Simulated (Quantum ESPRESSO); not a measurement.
**ZrOs: 7 runs along one coordinate**

System: ZrOs (2 atoms in the cell).
Method: Kohn-Sham DFT of a periodic cell, PBE, SSSP 1.3 efficiency PBE, no spin polarisation (Quantum ESPRESSO 7.5).

The 7 runs differ only in the geometry, by an even scaling of the cell at fixed fractional positions. The structure derives from an entry of the Crystallography Open Database.

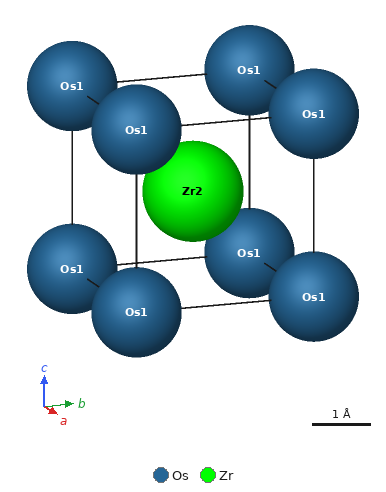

Figure 1. The structure of run 4 (spheres-only view of the cell of the calculation, seen slightly off an axis; atoms are numbered from 1 in the order of the input).

### Input of run 4
```
&CONTROL
  calculation = 'scf'
  prefix = 'pwscf'
  outdir = './tmp'
  pseudo_dir = './pseudo'
  tprnfor = .true.
  tstress = .true.
  disk_io = 'nowf'
/
&SYSTEM
  ibrav = 0
  nat = 2
  ntyp = 2
  ecutwfc = 55
  ecutrho = 440
  nbnd = 21
  occupations = 'smearing'
  smearing = 'fd'
  degauss = 0.00367493
/
&ELECTRONS
  conv_thr = 4d-10
  electron_maxstep = 120
  mixing_beta = 0.5
/
ATOMIC_SPECIES
Os   190.2300 Os_pbe_v1.2.uspp.F.UPF
Zr    91.2240 Zr_pbe_v1.uspp.F.UPF
CELL_PARAMETERS angstrom
   3.2630000000    0.0000000000    0.0000000000
   0.0000000000    3.2630000000    0.0000000000
   0.0000000000    0.0000000000    3.2630000000
ATOMIC_POSITIONS crystal
Os     0.0000000000    0.0000000000    0.0000000000
Zr     0.5000000000    0.5000000000    0.5000000000
K_POINTS automatic
8 8 8 0 0 0
```

Command:
```bash
OMP_NUM_THREADS=1 pw.x -in pw.in > pw.out
```

Run 2 differs from it as follows:
```diff
-   3.2630000000    0.0000000000    0.0000000000
-   0.0000000000    3.2630000000    0.0000000000
-   0.0000000000    0.0000000000    3.2630000000
+   3.2188999994    0.0000000000    0.0000000000
+   0.0000000000    3.2188999994    0.0000000000
+   0.0000000000    0.0000000000    3.2188999994
```

### Results, with one run withheld

| run | volume per atom (Å³) | free energy per atom, from the lowest run given (meV) | pressure (GPa) |
| --- | --- | --- | --- |
| 1 | 16.329 | 72.00 | 18.49 |
| 2 | 16.676 | ? | ? |
| 3 | 17.023 | 15.02 | 7.91 |
| 4 | 17.371 | 2.71 | 3.29 |
| 5 | 17.718 | 0.00 | −0.94 |
| 6 | 18.066 | 6.05 | −4.77 |
| 7 | 18.413 | 20.00 | −8.24 |

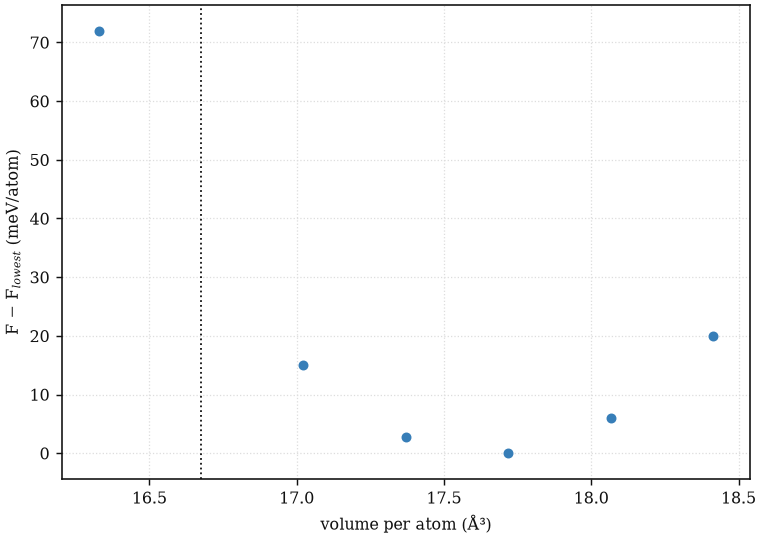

Figure 2. Free energy per atom of the runs given; the dotted line marks run 2.

Fit the runs given and predict run 2.

A cubic polynomial in V^(−2/3) (the Birch–Murnaghan form), fitted to the 6 runs given, misses them by at most 0.01 meV per atom. With x = V^(−2/3) − 0.14856 Å⁻², it reads F = 1.0873 + 2440.8 x + 1.1808e+06 x² − 1.3409e+06 x³ (meV per atom). At run 2 it gives 37.76 meV per atom, and the run itself gives 37.77. The slope of the fit gives a pressure −dF/dV of 13.07 GPa there, and the run prints 12.95 GPa. The two needn't agree exactly: the fit is approximate, and the printed stress carries an error of its own. The fit has its minimum at 17.648 Å³ per atom, where V d²F/dV² gives 208 GPa: the bulk modulus at this level, since symmetry fixes the shape and the positions.

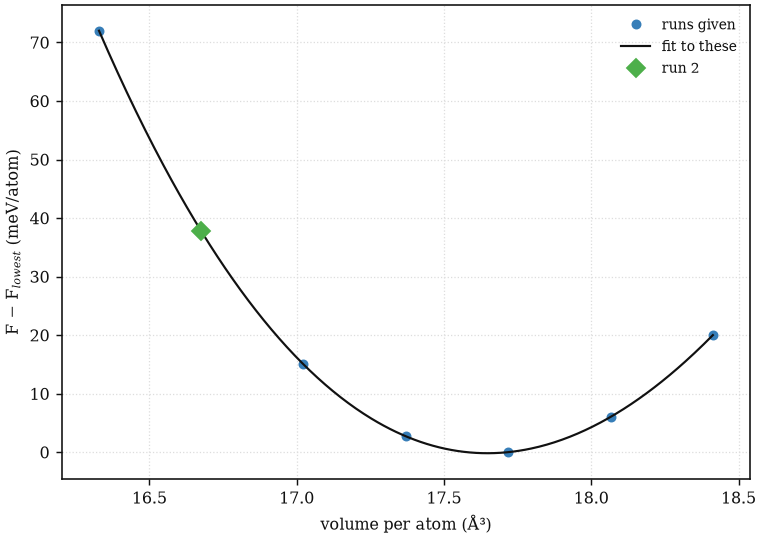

Figure 3. The fit and the withheld run.

### Some lines of the output (run 2)
```
[...]
     number of k points=    35  Fermi-Dirac smearing, width (Ry)=  0.0037
     total energy              =    -297.79013332 Ry
     total energy              =    -297.80124454 Ry
     total energy              =    -297.80219691 Ry
     total energy              =    -297.80701393 Ry
     total energy              =    -297.80705041 Ry
     total energy              =    -297.80705432 Ry
     total energy              =    -297.80705440 Ry
     total energy              =    -297.80705442 Ry
     the Fermi energy is    21.2005 ev
!    total energy              =    -297.80705442 Ry
     The total energy is F=E-TS. E is the sum of the following terms:
     Computing stress (Cartesian axis) and pressure
          total   stress  (Ry/bohr**3)                   (kbar)     P=      129.46
```

Notes on the run: negative rho. Spin–orbit coupling is left out, which matters for Os.

Run times: 7 timed runs behind this (PBE single point; inputs of 2 atoms) took 33 to 36 s of wall time each (median 35 s), on one thread of Arm Neoverse V1. The hosts were shared with other jobs, which can slow a run.
